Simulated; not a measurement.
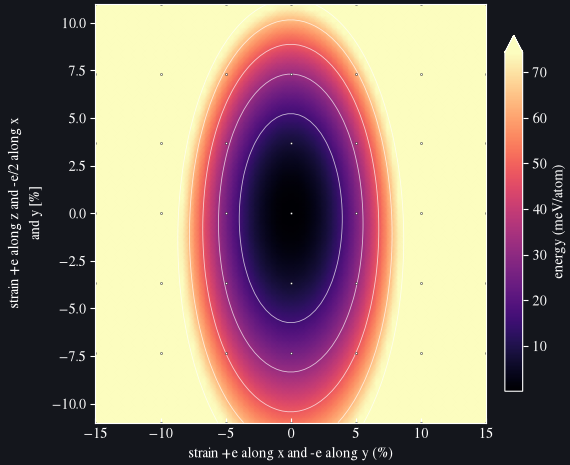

BiBrO (P4/nmm, No. 129; 6 atoms in the cell). The energy is mapped over two homogeneous strains (x along [1 0 0], y along [0 1 0], z along [0 0 1] of the conventional cell). Coordinates scanned: (1) strain +e along x and -e along y; (2) strain +e along z and -e/2 along x and y. Nothing is relaxed (fractional coordinates fixed). The grid has 7 × 7 points; 28 points were computed and 21 follow by symmetry. Points are written as (first, second). All energies are given in meV/atom relative to the lowest grid point. Computed with DFT LDA, scalar-relativistic, plane waves, PAW. Settings: cutoff 520 eV, k-mesh 8×8×4 in the order of the run's cell vectors, gaussian smearing 0.05 eV, no spin polarisation.

In the figure: a smooth colour map with a few white contour lines, dots at the grid points, one colour for all values above the top of the scale. Between grid points the surface is interpolated.

Where is the minimum, and how stiff is the crystal against these two strains (in GPa)?

The interpolated minimum is at 0.0 % and 0.0 %. Divided by the cell volume of 118.9 Å³, the second derivatives of the energy there are about 164 GPa along the first strain and 87 GPa along the second, with a cross term of about 0 GPa (clamped ions). Round the minimum the two coordinates are nearly uncoupled.

The run behind this (6 atoms in its input) took 10 min (wall time) on 2 threads of Arm Neoverse N1. The command was `dft run input.yaml --threads 2 --pin off --max-ram 4096MiB --backend cpu --events-out ev --progress --plain --runs-dir out`. The host was shared, and the program was a development build.
